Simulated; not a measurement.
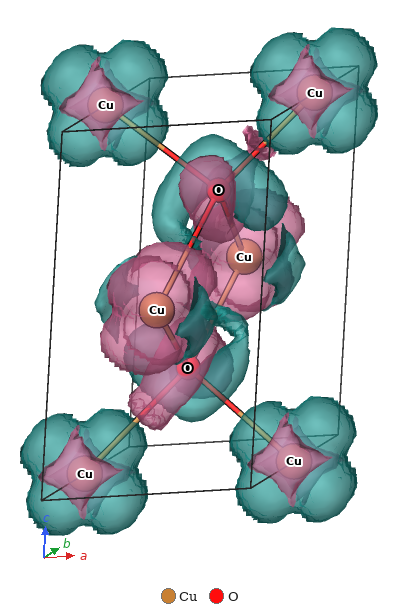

Figure 1: CuO. Isosurfaces of the magnetisation density (up minus down) at +0.015 (teal) and −0.015 e/Å³ (pink), seen at an oblique angle. Sticks mark near contacts.

Space group Cc (the run itself found P1); not relaxed (largest force 1.0 eV/Å); spin-polarised.

Theory: DFT, r2SCAN, PAW, plane waves, scalar-relativistic.

The density is the valence pseudo-density of a PAW calculation; it isn't the true density close to the nuclei.

```yaml
crystal:
  lattice:
    - [-2.34635, 1.71415, 0.00000]
    - [-2.34635, -1.71415, 0.00000]
    - [-0.85192, 0.00000, 5.06587]
  atoms:
    - { symbol: Cu, position: [0.99670, 0.50330, 0.00000] }
    - { symbol: Cu, position: [0.50330, 0.99670, 0.50000] }
    - { symbol: O, position: [0.42810, 0.59270, 0.26020] }
    - { symbol: O, position: [0.59270, 0.42810, 0.76020] }
```

Which atoms carry the moments, and with what signs?

The largest spin moments sit on Cu: +0.5 μB and −0.5 μB in one cell of 4 atoms: antiferromagnetic in this solution, which needn't be the ground state, with nearest magnetic neighbours parallel and the sign changing further off. The cell of the calculation (4 atoms) carries 0.0 μB of net spin moment.

Cost: the run behind this (4 atoms in its input) took 31 s on 2 threads of Intel Xeon 6975P-C (Granite Rapids), with a peak memory of 0.63 GiB. Launch command: `dft run input.yaml --threads 2 --pin off --max-ram 5120MiB --backend cpu --events-out ev --progress --plain --runs-dir out`. The host was shared with other jobs. The program was a development build.
